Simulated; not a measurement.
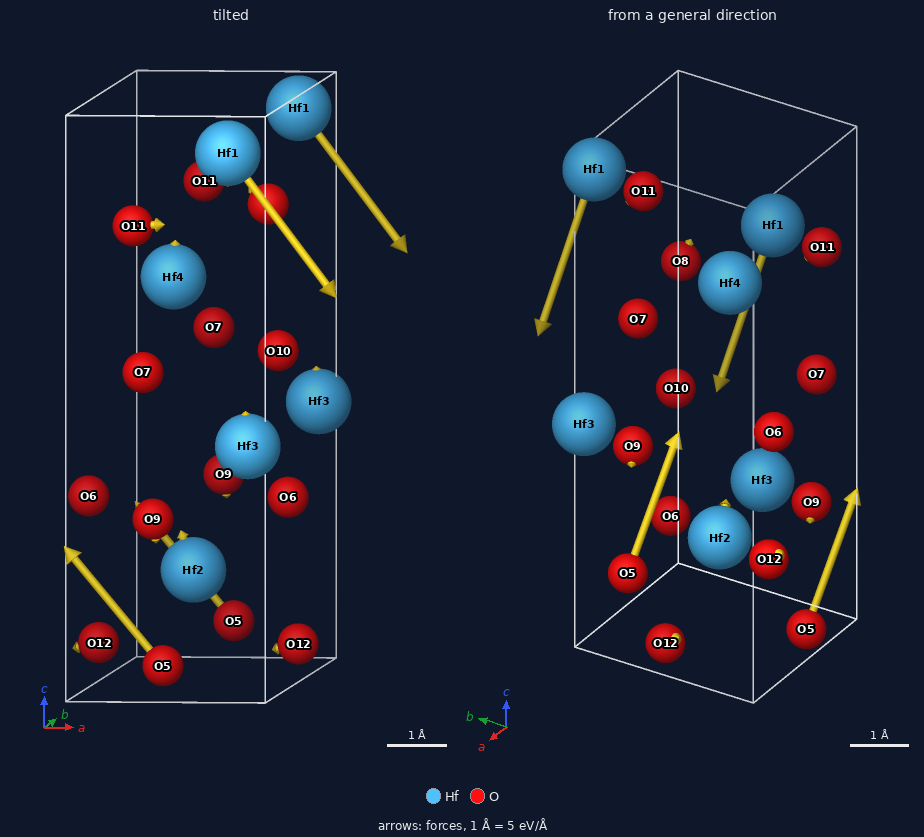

A spheres-only rendering, viewed slightly off an axis and from a general direction. The wireframe shows the simulation cell. The arrows are the computed forces on the atoms.

System: HfO2. All computed values are from the program, DFT r2SCAN, scalar-relativistic, plane waves, PAW. Settings: a kinetic-energy cutoff of 500 eV, k-point mesh 6×6×3, Gaussian smearing of 0.05 eV, no spin polarisation.

> Are the forces small enough to call this converged?

No. The atoms still feel forces of up to about 13 eV/Å, far above a usual threshold of 0.01 to 0.03 eV/Å.

The cell started as a structure as deposited in the Crystallography Open Database. The cell was then strained or its atoms displaced on purpose. The program was used for an electronic-structure calculation on it.

Cost: the r2SCAN single point behind this (12 atoms in its input) took 26 s (wall time) on 2 threads of Intel Xeon 6975P-C (Granite Rapids), with a peak memory of 0.92 GiB. The host was shared, so the time is rough. The program was a development build.
